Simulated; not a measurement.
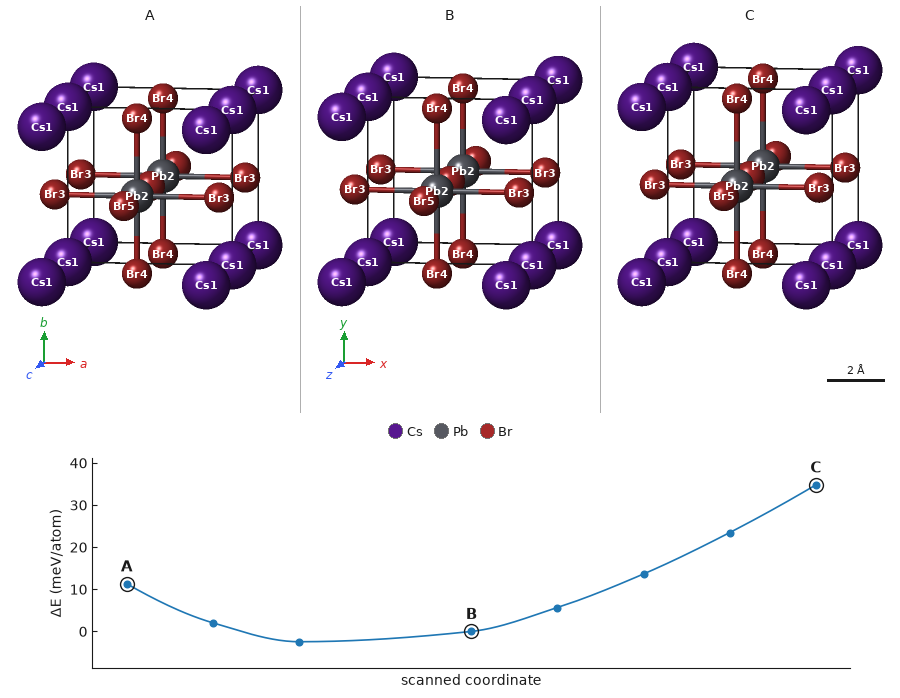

Frames of a one-coordinate scan of solid CsPbBr₃ (Pm-3m). x, y and z are the Cartesian axes of the input. The picture is a ball-and-stick view of the cell of the calculation, repeated 1 × 1 × 2 with one cell outlined, seen along the c axis, with a slight tilt.

The calculation used an electronic-structure code, DFT LDA, scalar-relativistic, plane waves, PAW. Settings: plane-wave cutoff 420 eV; k-point mesh 6 × 6 × 6; occupations gaussian; smearing width 0.05 eV; no spin polarisation. Energies (free energies at the smearing named) are counted from the cell as listed in its source, which wasn't relaxed.

### Which coordinate changes from frame to frame?

The cell is strained along y alone, with the atoms kept at their fractional coordinates. In the frames the strain is −0.06 (A), 0.00 (B), 0.06 (C). Of the computed points the lowest is at the strain −0.03, −2.4 meV/atom. The end points stand at 11.3 meV/atom (−0.06) and 34.8 meV/atom (0.06). The unrelaxed reference is under a pressure of −1.2 GPa, which tilts the curve. The distortion takes the space group from Pm-3m to P4/mmm. At the strain −0.06 the cell of the drawing goes b 5.870 → 5.518 Å.

Cost: 8 of the runs behind this (LDA single point; inputs of 5 atoms) took 5.6 to 11 s of wall time each (median 11 s), on one thread (processor not recorded). The program was a development build.
